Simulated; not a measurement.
## A series of single points on CaSe

System: CaSe (2 atoms in the cell).
Method: DFT PBEsol, scalar-relativistic, plane waves, PAW, no spin polarisation.

The 9 runs differ only in the geometry, by a strain of the cell at fixed fractional positions. Against run 5, the strain is εzz = η. The structure derives from a Materials Project entry.

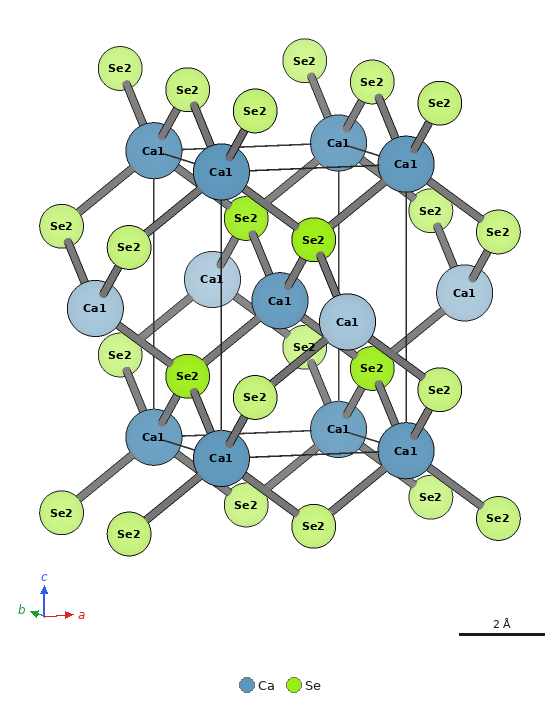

Figure 1. The structure of run 5 (ball-and-stick view of the cell 2 times as large as that of the calculation, set on its symmetry axes, seen slightly off an axis; neighbours outside the cell are drawn fainter; atoms are numbered from 1 in the order of the input).

## Input of run 5
```yaml
crystal:
  lattice:
    - [0.0, 3.3, 3.42375]
    - [3.3, 0.0, 3.42375]
    - [3.3, 3.3, 0.0]
  atoms:
    - { symbol: Ca, position: [0.0, 0.0, 0.0] }
    - { symbol: Se, position: [0.75, 0.75, 0.75] }
basis:
  ecutwfc: 420
kpoints:
  mp_grid: { grid: [6, 6, 6] }
hamiltonian:
  xc: pbesol
scf:
  occupations: { method: gaussian, width: 0.05 }
output:
  forces: true
  stress: true
  eigenvalues: true
```

Lattice vectors (Å) and fractional positions of run 5:
```
   0.000000    3.300000    3.423750
   3.300000    0.000000    3.423750
   3.300000    3.300000    0.000000
Ca  0.000000  0.000000  0.000000
Se  0.750000  0.750000  0.750000
```

Run 3 differs from it as follows:
```diff
-    - [0.0, 3.3, 3.42375]
-    - [3.3, 0.0, 3.42375]
+    - [0.0, 3.3, 3.0525]
+    - [3.3, 0.0, 3.0525]
```

## Results, with one run withheld

```csv
run,strain parameter η (%),"free energy per atom, from the lowest run given (meV)",pressure (GPa),gap on the mesh (eV)
1,−18.0723,40.67,4.37,3.17
2,−14.4578,17.27,2.62,3.20
3,−10.8434,?,?,?
4,−7.2289,0.00,−0.26,3.07
5,0.0000,24.05,−2.44,2.84
6,3.6145,51.73,−3.31,2.67
7,7.2289,89.64,−4.05,2.50
8,9.0313,112.27,−4.38,2.41
9,10.8434,137.47,−4.68,2.32
```

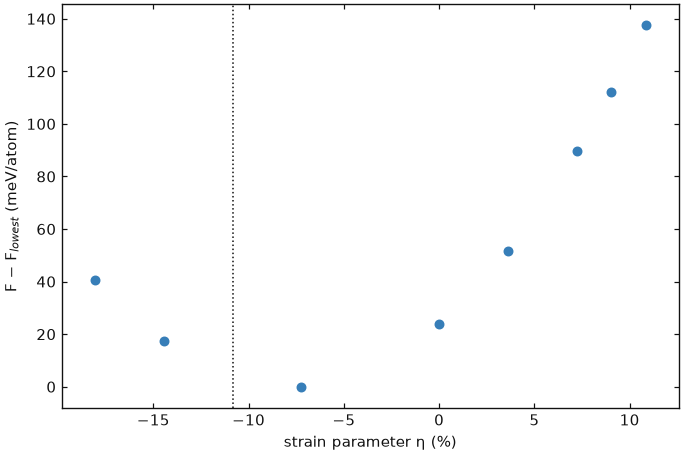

Figure 2. Free energy per atom of the runs given; the dotted line marks run 3.

Fit the runs given and predict run 3.

A cubic polynomial in the coordinate, fitted to the 8 runs given, misses them by at most 0.25 meV per atom. With x = η + 1.1301, it reads F = 17.718 + 5.2866 x + 0.39386 x² + 8.283e-05 x³ (meV per atom). At run 3 it gives 3.45 meV per atom, and the run itself gives 3.58. The fit has its minimum at η = −7.8556 %. The gap on the mesh lies between 2.32 eV (run 9) and 3.20 eV (run 2); run 3 has 3.13 eV. These are gaps of this functional on this mesh, which can miss the band edges; they aren't the measured gap.

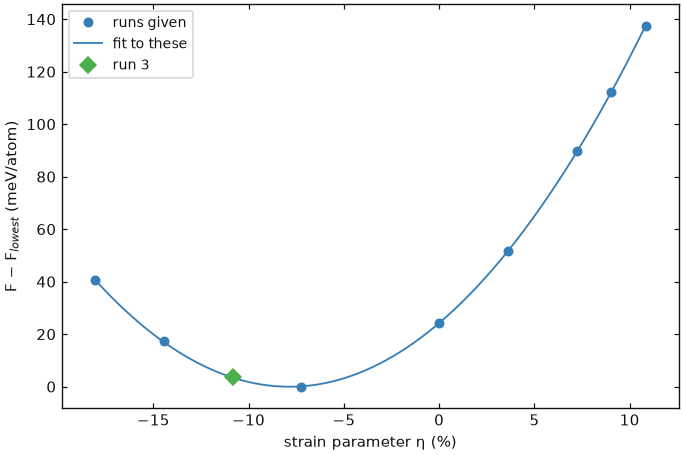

Figure 3. The fit and the withheld run.

## Output, shortened to warnings, some set-up lines, iterations and results (run 3)
```
Basis set: ecut = 420 eV, 1315 PW (Γ), exchange–correlation on 64×64×64 points (8 copies of the dense FFT grid, shifted against one another)
Symmetry: 8 space group operations
k-points: 30 of 216 (time reversal used)
Initial density: superposition of atomic densities (neutral atoms: chi_scale 0, normalization atom), corrected by the library's trained network
[...]
SCF iter   1: F=—  HF=-7221.384594 eV  |F-HF|=—  |Δ(HF+E_count)|=         —  Δρ=2.37e-3  dr2=6.03e-3  ethr=1.77e-3  ⟨swp⟩=6.9  Hψ=3158  notcnv=0
SCF iter   2: F=—  HF=-7221.383182 eV  |F-HF|=—  |Δ(HF+E_count)|=   1.41e-3  Δρ=8.21e-4  dr2=3.40e-4  ethr=2.32e-5  ⟨swp⟩=3.0  Hψ=1106  notcnv=0
SCF iter   3: F=—  HF=-7221.383301 eV  |F-HF|=—  |Δ(HF+E_count)|=   1.19e-4  Δρ=3.15e-4  dr2=4.73e-5  ethr=1.31e-6  ⟨swp⟩=1.9  Hψ=540  notcnv=0
SCF iter   4: F=—  HF=-7221.383327 eV  |F-HF|=—  |Δ(HF+E_count)|=   2.60e-5  Δρ=3.63e-5  dr2=1.31e-6  ethr=1.82e-7  ⟨swp⟩=2.0  Hψ=624  notcnv=0
SCF iter   5: F=-7221.383327 eV  HF=-7221.383327 eV  |F-HF|=5.27e-9  |Δ(HF+E_count)|=   7.76e-7  Δρ=1.15e-5  dr2=7.24e-8  ethr=5.03e-9  ⟨swp⟩=2.0  Hψ=900  notcnv=0
SCF iter   6: F=-7221.383327 eV  HF=-7221.383327 eV  |F-HF|=1.01e-8  |Δ(HF+E_count)|=   1.42e-8  Δρ=4.57e-6  dr2=5.88e-9  ethr=2.78e-10  ⟨swp⟩=2.0  Hψ=1677  notcnv=0
SCF 1 converged in 6 iterations: F = -7221.383327 eV  dr2 = 5.88e-9
SCF converged after 6 iterations
Free energy (F): -7221.383327 eV
Harris-Foulkes:  -7221.383327 eV  (|F-HF|=1.01e-8)
Internal energy: -7221.383327 eV  (E = F + TS)
E sigma→0 (E₀):  -7221.383327 eV
Fermi energy:    5.095113 eV
--- Per-component energies (eV) ---
  E_band       = -577.368182
  E_kinetic    = 398.592364
  E_local      = -3731.237287  (includes V_loc(G=0)·N_el)
  E_nonlocal   = -529.111029
  E_hartree    = 1699.864628
  E_xc         = -240.210168
  E_vxc        = -269.771236  (∫ρ·V_xc dr)
  E_paw        = -2703.892337  (= ΣΔE_a)
  E_vpaw       = 154.430038  (= ΣTr[D̂ρ^β])
  E_aug_tail   = -0.000594  (compensation charges beyond the density's cutoff)
  E_ewald      = -2116.516148
  E_core_change = 1.127245  (= ΣΔE_core)
  E_smearing   = -0.000000  (= −TS)
  E_closure    = -0.000000  (closes the sum)
  Σ components = -7221.383327   (vs F -7221.383327, Δ=0.00e0)
--- Forces (eV/Å), atoms counted from 1 ---
  atom   1  Ca    -0.00000000     0.00000000     0.00000000
  atom   2  Se     0.00000000     0.00000000     0.00000000
  max |Σ_I F_I| component: 1.60e-16 eV/Å
--- Stress (GPa, compression-positive) ---
        1.107397      -0.000000       0.000000
       -0.000000       1.107397       0.000000
        0.000000       0.000000       1.033375
  P = ⅓ Tr σ = 1.0827 GPa (10.827 kbar)
```

Cost: 9 timed runs behind this (PBEsol single point; inputs of 2 atoms) took 2.8 to 5 s of wall time each (median 3.8 s), on one thread (processor not recorded). The program was a development build.
